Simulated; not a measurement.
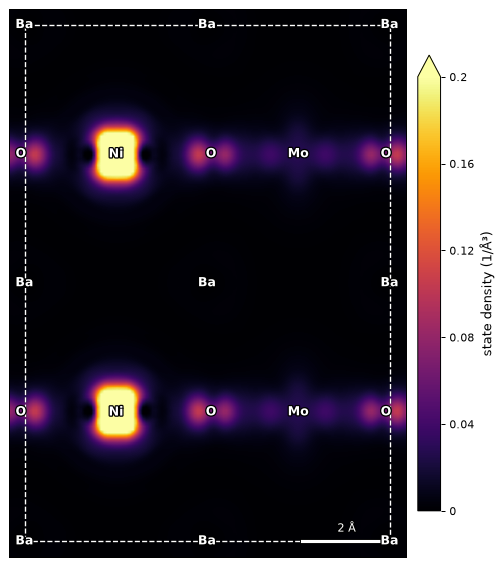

Ba2NiMoO6. Density of the Kohn–Sham states from −5.8 to −3.9 eV about the valence-band maximum (the lower third of the upper valence band), scaled to one electron a cell: a map on the (011) plane of the conventional cell.

Space group Fm-3m; the calculation finds a residual pressure of about 5 GPa at this fixed cell; spin-polarised. Net moment 2.0 μB in the 10-atom cell of the calculation; other magnetic orders weren't tried. Effective Hubbard U: 6.2 eV on Ni d and 4.4 eV on Mo d.

The calculation used DFT PBE+U, scalar-relativistic, plane waves, PAW.

Core electrons are frozen (PAW), so the fields are smoothed inside the atomic spheres.

```
Ba Ni Mo O
1.0
     8.04862    0.00000    0.00000
     0.00000    8.04862    0.00000
     0.00000    0.00000    8.04862
Ba Ni Mo O
8 4 4 24
Direct
  0.25000 0.25000 0.25000
  0.75000 0.75000 0.25000
  0.75000 0.25000 0.75000
  0.25000 0.75000 0.75000
  0.75000 0.25000 0.25000
  0.25000 0.75000 0.25000
  0.25000 0.25000 0.75000
  0.75000 0.75000 0.75000
  0.00000 0.00000 0.00000
  0.50000 0.50000 0.00000
  0.50000 0.00000 0.50000
  0.00000 0.50000 0.50000
  0.50000 0.00000 0.00000
  0.00000 0.50000 0.00000
  0.00000 0.00000 0.50000
  0.50000 0.50000 0.50000
  0.26050 0.00000 0.00000
  0.76050 0.50000 0.00000
  0.76050 0.00000 0.50000
  0.26050 0.50000 0.50000
  0.00000 0.26050 0.00000
  0.50000 0.76050 0.00000
  0.50000 0.26050 0.50000
  0.00000 0.76050 0.50000
  0.73950 0.00000 0.00000
  0.23950 0.50000 0.00000
  0.23950 0.00000 0.50000
  0.73950 0.50000 0.50000
  0.50000 0.23950 0.00000
  0.00000 0.73950 0.00000
  0.00000 0.23950 0.50000
  0.50000 0.73950 0.50000
  0.00000 0.00000 0.26050
  0.50000 0.50000 0.26050
  0.50000 0.00000 0.76050
  0.00000 0.50000 0.76050
  0.50000 0.00000 0.23950
  0.00000 0.50000 0.23950
  0.00000 0.00000 0.73950
  0.50000 0.50000 0.73950
```

**What is the character of these states?**

Projected on a minimal set of atomic orbitals (Löwdin), they are Ni 3d (40 %), O 2p (40 %) and Mo 4d (10 %).
In space (atomic cells sized by Bader volumes) the density divides as O about 45 %, Ni about 40 %, Mo about 10 % and Ba little.
Up and down spins contribute about equally.
Little of the density lies between the atoms' surroundings.

Timing: of two timed runs behind this (inputs of 10 atoms), the shorter took 24 s of wall time and the longer 71 s, on 2 threads of Arm Neoverse V1. Launch command: `dft run input.yaml --threads 2 --pin off --max-ram 4096MiB --backend cpu --events-out ev --progress --plain --runs-dir out`. The hosts were shared with other jobs. The program was a development build.
